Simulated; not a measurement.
# GeSe (Fm-3m): reference runs

How does GeSe come out in PBE? The cell is run as given and disturbed.

All numbers are computed with an electronic-structure code; they aren't measurements. Logs are shortened: lines on timing, memory, paths and dates and some standing lists are left out, and cuts for length are marked.

## 1. The structure

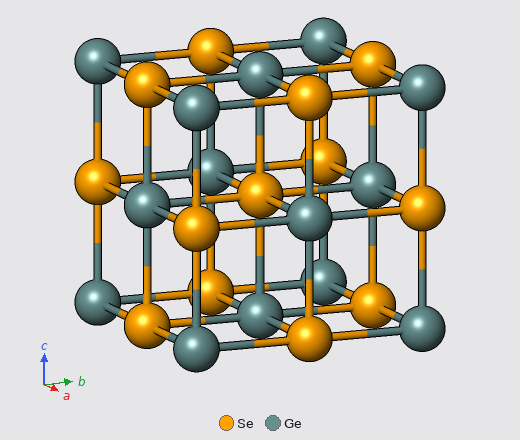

The structure, seen slightly off an axis (selenium orange, germanium teal).

Measurements of this composition are mostly on another form, of space group No. 62.

## 2. Single point, PBE

Input file input.yaml:

```yaml
crystal:
  lattice:
    - [0.0, 2.8084536552, 2.8084536552]
    - [2.8084536552, 0.0, 2.8084536552]
    - [2.8084536552, 2.8084536552, 0.0]
  atoms:
    - { symbol: Se, position: [0.5, 0.5, 0.5] }
    - { symbol: Ge, position: [0.0, 0.0, 0.0] }
kpoints:
  mp_grid: { grid: [8, 8, 8] }
scf:
  occupations: { method: fermi_dirac, width: 0.05 }
hamiltonian:
  xc: pbe
  pseudopotentials: { kind: all_electron, lapw: { basis_error: 0.001 } }
output:
  forces: true
  stress: true
  eigenvalues: true
  populations: true
```

Potentials or basis: all-electron LAPW, scalar-relativistic.

Started as:

```console
dft run input.yaml --threads 1 --pin off --max-ram 2560MiB --backend cpu --events-out ev --progress --plain --runs-dir out
```

Standard output:

```text
Warning: RAYON_NUM_THREADS=1 ignored (pool sized by the plan → 1); use --threads N
Se: projections on atomic orbitals take those of the free atom 1s2 2s2 2p6 3s2 3p6 3d10 4s2 4p4, of charge +0.00 (hamiltonian.pseudopotentials.projection_atoms)
Ge: projections on atomic orbitals take those of the free atom 1s2 2s2 2p6 3s2 3p6 3d10 4s2 4p2, of charge +0.00 (hamiltonian.pseudopotentials.projection_atoms)
LAPW: plane waves up to 7.466 Å⁻¹, error target 1.0e-3 eV per atom; small_component_spin mean_spin; Ge in spheres of 1.428 Å, 22 of its electrons in bands, Dirac shells []; Se in spheres of 1.380 Å, 24 of its electrons in bands, Dirac shells [] (how accurate: hamiltonian.pseudopotentials.lapw.basis_error, Limitations)
Engine: dft, x86_64-unknown-linux-gnu
Pseudopotentials: kind: all_electron
Pseudopotential: Se, LAPW, valence charge 24, lapw/all_electron/scalar/gaussian/Se, Koelling and Harmon's equation, gaussian nucleus
Pseudopotential: Ge, LAPW, valence charge 22, lapw/all_electron/scalar/gaussian/Ge, Koelling and Harmon's equation, gaussian nucleus
Functional definition: PBE
  parameter kappa = 0.804
  parameter beta = 0.06672455060314922
  exchange = pbe_x(kappa = kappa, mu = beta*pi^2/3)
  correlation = pbe_c(beta = beta)
Crystal: 2 atoms, lattice volume = 44.303 Å³
Basis set: ecut = 212.3632268315332 eV, 331 PW (Γ), exchange–correlation at level 2
Bands: 28, of which v1, the nominal top of the filled ones, is band 23 counted from 1 (22 counted from 0)
Symmetry: 48 space group operations
Space group: Fm-3m (ITA 225), of the structure as read, at distance tolerance 3.5e-5 Å
k-points: 29 of 512
Non-local potential: Se, projectors of the file, none
Non-local potential: Ge, projectors of the file, none
Initial density: superposition of atomic densities (chi_scale 0.1, normalization cell, long waves kept (reshape's long-wave potential 0.00 eV rms))
Initial wavefunctions: plane waves of lowest kinetic energy (no species holds an atomic orbital)
Functional: x = pbe(κ = 0.804, μ = 0.2195149727645171), c = pbe(β = 0.06672455060314922)
iter 1 solved again at ethr=6.72e-4 eV; its pass at ethr=1.00e-1 eV (dr2=3.09e-1 eV) is discarded
SCF iter   1: F=—  HF=-123242.482942 eV  |F-HF|=—  |Δ(HF+E_count)|=         —  Δρ=1.94e-2  dr2=3.09e-1  ethr=6.72e-4  ⟨swp⟩=2.3  Hψ=5148  notcnv=0
preconditioner: auto → Kerker (q_TF=auto, 2.745 Å⁻¹)  [metal: Δε(μ)=0.067 eV  Ē_g=20.384 eV  σ=0.050 eV  W_gap=0.32  n_scr=14 (ndim 8)  ℏωp=24.9 eV  f_vac=0.029  D(μ)=0.14/eV (n_scr^D=0)]
SCF iter   2: F=—  HF=-123242.402775 eV  |F-HF|=—  |Δ(HF+E_count)|=   8.02e-2  Δρ=1.11e-2  dr2=9.97e-2  ethr=6.72e-4  ⟨swp⟩=2.0  Hψ=2552  notcnv=0
preconditioner: auto → none  [insulator: Δε(μ)=0.118 eV  Ē_g=20.586 eV  σ=0.050 eV  W_gap=0.53  n_scr=14 (ndim 8)  ℏωp=24.9 eV  f_vac=0.038  D(μ)=0.11/eV (n_scr^D=0)  ε∞_Penn≈2.5]
iter 3 solved again at ethr=4.35e-6 eV; its pass at ethr=2.17e-4 eV (dr2=2.00e-3 eV) is discarded
SCF iter   3: F=—  HF=-123242.394834 eV  |F-HF|=—  |Δ(HF+E_count)|=   7.94e-3  Δρ=2.46e-3  dr2=2.00e-3  ethr=4.35e-6  ⟨swp⟩=2.0  Hψ=4159  notcnv=0
SCF iter   4: F=—  HF=-123242.398557 eV  |F-HF|=—  |Δ(HF+E_count)|=   3.72e-3  Δρ=8.20e-4  dr2=3.43e-4  ethr=4.35e-6  ⟨swp⟩=2.9  Hψ=2497  notcnv=0
SCF iter   5: F=—  HF=-123242.397136 eV  |F-HF|=—  |Δ(HF+E_count)|=   1.42e-3  Δρ=4.23e-4  dr2=1.17e-4  ethr=7.46e-7  ⟨swp⟩=2.3  Hψ=2418  notcnv=0
SCF iter   6: F=—  HF=-123242.397139 eV  |F-HF|=—  |Δ(HF+E_count)|=   2.83e-6  Δρ=6.69e-5  dr2=3.04e-6  ethr=2.54e-7  ⟨swp⟩=2.0  Hψ=2409  notcnv=0
SCF iter   7: F=—  HF=-123242.397138 eV  |F-HF|=—  |Δ(HF+E_count)|=   4.90e-7  Δρ=1.35e-5  dr2=8.07e-8  ethr=6.61e-9  ⟨swp⟩=2.1  Hψ=2410  notcnv=0
SCF iter   8: F=-123242.397139 eV  HF=-123242.397139 eV  |F-HF|=7.93e-9  |Δ(HF+E_count)|=   1.01e-7  Δρ=2.86e-6  dr2=2.27e-9  ethr=1.75e-10  ⟨swp⟩=3.0  Hψ=2544  notcnv=0
SCF 1 converged in 8 iterations: F = -123242.397139 eV  dr2 = 2.27e-9
SCF converged after 8 iterations
Free energy (F): -123242.397139 eV
Harris-Foulkes:  -123242.397139 eV  (|F-HF|=7.93e-9)
Internal energy: -123242.396344 eV  (E = F + TS)
E sigma→0 (E₀):  -123242.396741 eV
Entropy (-TS):   -0.000794 eV (-0.397 meV/atom)
Fermi energy:    10.821695 eV
--- Per-component energies (eV) ---
  E_band       = -2602.622863
  E_kinetic    = 126008.178684
  E_xc         = -4564.908143
  E_electrostatic = -244685.666886  (all electrons and nuclei)
  E_smearing   = -0.000794  (= −TS)
  E_closure    = 0.000000  (closes the sum)
  E_atoms      = -123233.971925  (free atoms, spherical and without spin; not in F)
  Σ components = -123242.397139   (vs F -123242.397139, Δ=0.00e0)
  Basis errors (estimates in eV, not in F): energy 3.5e-4 per atom: plane waves 3.2e-4 (1.8e-4 summed), levels above the bands 7.7e-54, relativity 4.1e-8, radial functions 3.1e-5, core shells 7.3e-14; eigenvalues (radial functions only) 4.1e-6; not estimated: angular momenta, meshes, grids; target (lapw.basis_error) 1.0e-3; muffin-tin radii Ge 1.428 Å, Se 1.380 Å
--- Forces (eV/Å), atoms counted from 1 ---
  atom   1  Se     0.00000000    -0.00000000    -0.00000000
  atom   2  Ge    -0.00000000    -0.00000000     0.00000000
  max |Σ_I F_I| component: 8.22e-31 eV/Å
--- Stress (GPa, compression-positive) ---
        1.492304      -0.000000      -0.000000
       -0.000000       1.492304      -0.000000
       -0.000000      -0.000000       1.492304
  P = ⅓ Tr σ = 1.4923 GPa (14.923 kbar)
--- Band table (eV; the first three rows and the last of 29) ---
  k-point 0: bands = ["-197.6727", "-153.5642", "-137.1394", "-137.1394", "-137.1394", "-100.6957", "-100.6957", "-100.6957", "-37.3520", "-37.3520", "-37.3505", "-37.3505", "-37.3505", "-14.4451", "-14.4451", "-14.4435", "-14.4435", "-14.4435", "-4.1974", "5.2342", "8.4002", "8.4002", "8.4002", "14.8042", "14.8042", "14.8042", "16.7142", "16.7142"]
  k-point 1: bands = ["-197.6727", "-153.5642", "-137.1394", "-137.1394", "-137.1394", "-100.6957", "-100.6957", "-100.6957", "-37.3519", "-37.3519", "-37.3505", "-37.3505", "-37.3505", "-14.4454", "-14.4454", "-14.4433", "-14.4429", "-14.4429", "-4.0433", "4.4889", "8.4096", "8.4096", "8.8861", "14.0032", "14.0032", "14.0462", "16.7288", "17.1313"]
  k-point 2: bands = ["-197.6727", "-153.5642", "-137.1394", "-137.1394", "-137.1394", "-100.6958", "-100.6957", "-100.6957", "-37.3519", "-37.3519", "-37.3505", "-37.3504", "-37.3504", "-14.4465", "-14.4465", "-14.4430", "-14.4411", "-14.4411", "-3.6118", "3.0753", "8.4619", "8.4619", "9.6115", "12.7189", "12.7189", "12.7710", "17.2579", "18.2872"]
  k-point 28: bands = ["-197.6727", "-153.5642", "-137.1394", "-137.1394", "-137.1394", "-100.6958", "-100.6958", "-100.6957", "-37.3520", "-37.3518", "-37.3504", "-37.3504", "-37.3501", "-14.4521", "-14.4448", "-14.4413", "-14.4413", "-14.4365", "-2.3023", "2.3631", "5.2204", "5.2204", "9.7842", "11.8409", "16.2498", "16.2498", "17.9632", "17.9632"]
--- Löwdin populations: 2 sites ---
  site symbol       q [e]
     0     Se     34.0984
     1     Ge     31.8439
  spilling = 0.000875 (of n_electrons = 66.000000)
```

Run time: 6.4 s. Hardware: 1 thread of Intel Xeon Platinum 8488C (Sapphire Rapids), shared host; peak memory 0.37 GiB.

What came out:

```yaml
Free_energy: -123242.3971 eV
Pressure: 1.5 GPa
Band_gap_on_the_k_mesh: 0.14 eV, direct
Loewdin_charges: Se -0.10; Ge +0.16 e
```

Levels at points of the mesh, in eV from the valence-band top:
| k point | band 19 | band 20 | band 21 | band 22 | band 23 | band 24 | band 25 | band 26 | band 27 | band 28 |
| --- | --- | --- | --- | --- | --- | --- | --- | --- | --- | --- |
| (0.00, 0.00, 0.00) | -14.95 | -5.52 | -2.35 | -2.35 | -2.35 | 4.05 | 4.05 | 4.05 | 5.96 | 5.96 |
| (0.00, 0.00, -0.50) | -13.47 | -9.55 | -2.11 | -2.11 | 0.00 | 0.14 | 0.60 | 0.60 | 9.37 | 10.83 |
| (0.00, -0.50, -0.50) | -13.16 | -7.37 | -6.43 | -4.21 | -4.21 | 2.78 | 5.60 | 5.60 | 6.92 | 10.85 |

## 3. Single point, PBE (atoms moved at random, drawn with an rms of 0.05 Å)

input.yaml: that of step 2 with these lines changed.

```diff
@@ -6,4 +6,4 @@
   atoms:
-    - { symbol: Se, position: [0.5, 0.5, 0.5] }
-    - { symbol: Ge, position: [0.0, 0.0, 0.0] }
+    - { symbol: Se, position: [0.509774, 0.481191, 0.504158] }
+    - { symbol: Ge, position: [-0.020541, 0.011487, -0.003574] }
 kpoints:
```

Potentials or basis: all-electron LAPW, scalar-relativistic.

Started as:

```console
dft run input.yaml --threads 1 --pin off --max-ram 2560MiB --backend cpu --events-out ev --progress --plain --runs-dir out
```

Standard output:

```text
Warning: the atoms were moved onto the symmetric positions of the space group found under crystal.symmetry.tolerance 1.0e-5 (fractional; no operation is sought that the atoms, as they stand in a round, miss by more than twice it, and no atom is moved by as much as it), and the run uses the moved positions. Before a round's move an operation carried an atom to 5.34e-5 Å from where it should land, the largest such distance. Atom 0 (counting from 0) moved farthest, by 2.67e-5 Å; the longest move in fractions of the cell, of whichever atom, is 0.82 of the tolerance, in 1 round. To run the atoms as typed, lower crystal.symmetry.tolerance until the operations that they miss are no longer found, or set crystal.symmetry.detect: false (a key that needs symmetry detection or time reversal refuses this as the deck is read). The positions used, in the order of the run's atom list: position: [0.50976925, 0.48118625, 0.50416275]; position: [-0.020536250000000002, 0.011491749999999992, -0.00357874999999997];
Warning: RAYON_NUM_THREADS=1 ignored (pool sized by the plan → 1); use --threads N
Se: projections on atomic orbitals take those of the free atom 1s2 2s2 2p6 3s2 3p6 3d10 4s2 4p4, of charge +0.00 (hamiltonian.pseudopotentials.projection_atoms)
Ge: projections on atomic orbitals take those of the free atom 1s2 2s2 2p6 3s2 3p6 3d10 4s2 4p2, of charge +0.00 (hamiltonian.pseudopotentials.projection_atoms)
LAPW: plane waves up to 7.876 Å⁻¹, error target 1.0e-3 eV per atom; small_component_spin mean_spin; Ge in spheres of 1.372 Å, 22 of its electrons in bands, Dirac shells []; Se in spheres of 1.330 Å, 24 of its electrons in bands, Dirac shells [] (how accurate: hamiltonian.pseudopotentials.lapw.basis_error, Limitations)
[... 7 set-up lines as earlier in the session ...]
[... 47 lines left out ...]
        1.753475      -0.236869       0.000000
       -0.236869       1.947728       0.000000
        0.000000       0.000000       1.655539
  P = ⅓ Tr σ = 1.7856 GPa (17.856 kbar)
--- Band table (eV; the first three rows and the last of 150) ---
  k-point 0: bands = ["-197.6899", "-153.5357", "-137.1592", "-137.1555", "-137.1554", "-100.6691", "-100.6677", "-100.6647", "-37.3709", "-37.3698", "-37.3689", "-37.3669", "-37.3659", "-14.4192", "-14.4174", "-14.4167", "-14.4154", "-14.4145", "-4.2196", "5.2536", "8.3424", "8.4107", "8.4154", "14.6497", "14.6632", "14.8384", "16.7138", "16.8690"]
  k-point 1: bands = ["-197.6899", "-153.5357", "-137.1592", "-137.1555", "-137.1554", "-100.6691", "-100.6677", "-100.6647", "-37.3709", "-37.3698", "-37.3689", "-37.3669", "-37.3659", "-14.4194", "-14.4174", "-14.4168", "-14.4149", "-14.4141", "-4.0655", "4.4980", "8.3820", "8.4101", "8.8787", "13.8909", "13.9773", "14.1416", "16.7088", "17.1490"]
  k-point 2: bands = ["-197.6899", "-153.5357", "-137.1592", "-137.1555", "-137.1554", "-100.6691", "-100.6677", "-100.6647", "-37.3709", "-37.3697", "-37.3688", "-37.3670", "-37.3658", "-14.4203", "-14.4184", "-14.4161", "-14.4133", "-14.4129", "-3.6340", "3.0739", "8.4190", "8.4478", "9.6083", "12.7000", "12.7537", "12.8573", "17.2270", "18.2607"]
  k-point 149: bands = ["-197.6899", "-153.5357", "-137.1592", "-137.1555", "-137.1554", "-100.6691", "-100.6677", "-100.6647", "-37.3709", "-37.3698", "-37.3685", "-37.3671", "-37.3655", "-14.4295", "-14.4171", "-14.4139", "-14.4104", "-14.4084", "-2.4396", "3.3856", "4.3270", "6.5132", "6.5954", "13.3923", "16.3953", "16.5205", "17.6609", "21.6068"]
--- Löwdin populations: 2 sites ---
  site symbol       q [e]
     0     Se     34.0901
     1     Ge     31.8521
  spilling = 0.000877 (of n_electrons = 66.000000)
```

populations.tsv:

```text
# site	symbol	l	j	q
# orbitals = lowdin
# n_electrons = 66.000000
# spilling = 0.000877
# projection_atom_Se: 1s2 2s2 2p6 3s2 3p6 3d10 4s2 4p4
# projection_atom_Ge: 1s2 2s2 2p6 3s2 3p6 3d10 4s2 4p2
0	Se	0_1S	-	1.999996
0	Se	0_2S	-	1.999794
0	Se	0_3S	-	1.995600
0	Se	0_4S	-	1.796174
0	Se	1_2P	-	5.999997
0	Se	1_3P	-	5.998953
0	Se	1_4P	-	4.300081
0	Se	2_3D	-	9.999459
1	Ge	0_1S	-	1.999999
1	Ge	0_2S	-	1.999953
1	Ge	0_3S	-	1.998881
1	Ge	0_4S	-	1.876019
1	Ge	1_2P	-	5.999998
1	Ge	1_3P	-	5.999266
1	Ge	1_4P	-	1.978611
1	Ge	2_3D	-	9.999353
```

Wall time 39 s (1 thread of Intel Xeon Platinum 8488C (Sapphire Rapids), shared host); peak memory 0.56 GiB.

What came out:

```
Free energy            : -123242.4048 eV
Pressure               : 1.8 GPa
Largest force          : 0.090 eV/Å
Band gap on the k mesh : 0.17 eV, direct
Loewdin charges        : Se -0.09; Ge +0.15 e
```

Forces in eV/Å, atoms in the order of the input:
```
Se  -0.044  0.079  0.000
Ge   0.044 -0.079  0.000
```

Stress tensor (GPa, compression positive):
```
 1.75 -0.24  0.00
-0.24  1.95  0.00
 0.00  0.00  1.66
```
